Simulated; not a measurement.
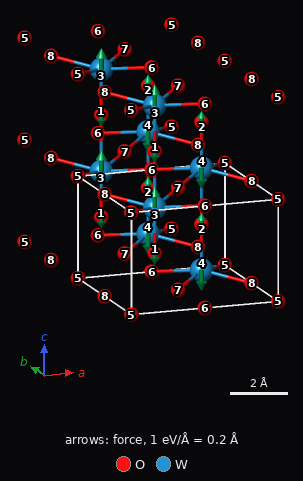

Starting geometry of solid WO$_{3}$ (set up in P4/nmm) with the computed forces as green arrows. The picture is a ball-and-stick view of the cell of the calculation, repeated 1 × 2 × 2 with one cell outlined, seen slightly off an axis.

The calculation used DFT, PAW plane waves, r2SCAN. Settings: plane-wave cutoff 500 eV; k-point mesh 3 × 3 × 5; occupations tetrahedron; no spin polarisation; cell and atoms relaxed; at most 40 steps.

**What follows when this structure is relaxed?**

It isn't relaxed: the largest force vector, on W atoms, is 3.89 eV/Å. The final displacements have little in common with the starting forces (cosine between the two patterns −0.29). The largest moves relative to the cell, 0.055 Å, are those of O1 and O2. O1 goes along +c. By element the largest moves are O 0.055 Å, W 0.011 Å. Cell: a = b 5.558 → 5.301 Å (−4.6 %), c 3.745 → 3.970 Å (+6.0 %). Volume −3.6 %. Some distances before and after: O1–W3 2.063 → 2.231 Å, W3–O5 1.984 → 1.895 Å, O1–W3 (another image) 1.682 → 1.739 Å. The space group stays P4/nmm (No. 129). The energy falls by 161 meV per atom in 6 accepted moves (7 points after the start). Largest force component: 3.9 eV/Å at the start, 0.0036 eV/Å at the end. The pressure goes from −7.60 to 0.02 GPa. At 1 point the geometry stayed and the basis and grid were re-selected for the new cell (energy shift of 0.2 meV per atom at most each time). Cost: 79 s on 1 thread of Arm Neoverse V1 (shared host), peak memory 0.64 GiB.
